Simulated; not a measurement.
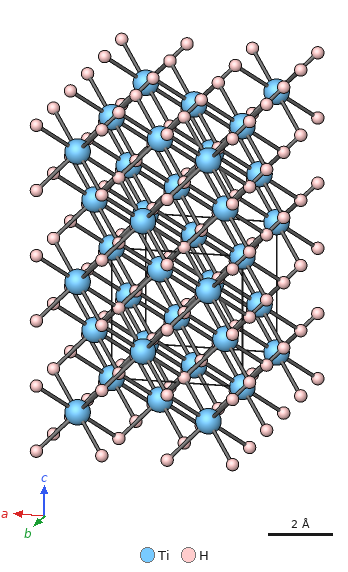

A crystal of TiH2 (a generated structure, set up in Fm-3m) (coarse preliminary run), before the relaxation. A ball-and-stick model of the conventional cell (4 times the calculation's cell), repeated 1 × 2 × 2 with one cell outlined, seen from a free direction. Lengths and directions refer to the drawn axes.

Case: V → Ti on all its sites, cell and atoms relaxed.

Level of theory: DFT PBEsol, scalar-relativistic, plane waves, PAW.

Input
```yaml
crystal:
  lattice:
    - [0.0, 2.1221979532, 2.1221979532]
    - [2.1221979532, 0.0, 2.1221979532]
    - [2.1221979532, 2.1221979532, 0.0]
  atoms:
    - { symbol: Ti, position: [0.0, 0.0, 0.0] }
    - { symbol: H, position: [0.25, 0.25, 0.25] }
    - { symbol: H, position: [0.75, 0.75, 0.75] }
basis:
  ecutwfc: 420
kpoints:
  mp_grid: { grid: [8, 8, 8] }
hamiltonian:
  xc: pbesol
scf:
  occupations: { method: gaussian, width: 0.1 }
output:
  forces: true
  stress: true
  eigenvalues: true
relax:
  adjacent_minimum: "off"
  f_tol: 0.05
  max_steps: 60
  cell: { stress_tol: 0.5 }
```

Command:
```bash
dft run input.yaml --threads 1 --pin off --max-ram 2560MiB --backend cpu --events-out ev --progress --plain --runs-dir out
```

**Where does the relaxation end?**

The atoms keep their places relative to the cell (all moves are under 0.005 Å). The drawn cell changes as follows: a = b = c 4.244 → 4.377 Å (+3.1 %); the volume changes by +9.7 %. Among the contacts that change: Ti1–Ti1 3.001 → 3.095 Å, Ti1–H2 1.838 → 1.895 Å. The space group stays Fm-3m (No. 225). After 2 accepted moves (3 points after the start) the energy has fallen by 29.4 meV per atom. All forces vanish by symmetry, so only the cell relaxes. Pressure: 16.65 GPa at the start and −0.13 GPa at the end. At 1 point the geometry stayed and the basis and grid were re-selected for the new cell (energy shift of 1.0 meV per atom at most each time).

After the run, drawn alike:

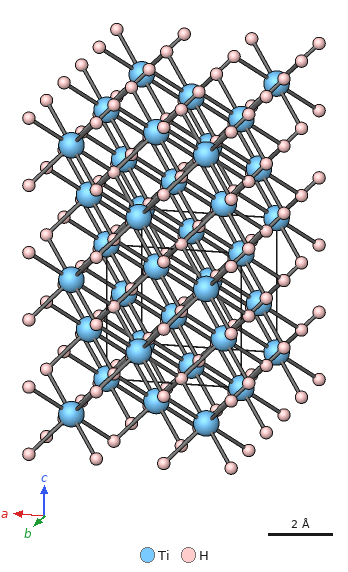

The PBEsol cell relaxation behind this (3 atoms in its input) took 3.4 s of wall time on one thread of Arm Neoverse V1, with a peak memory of 0.28 GiB. The host was shared, and the program was a development build.
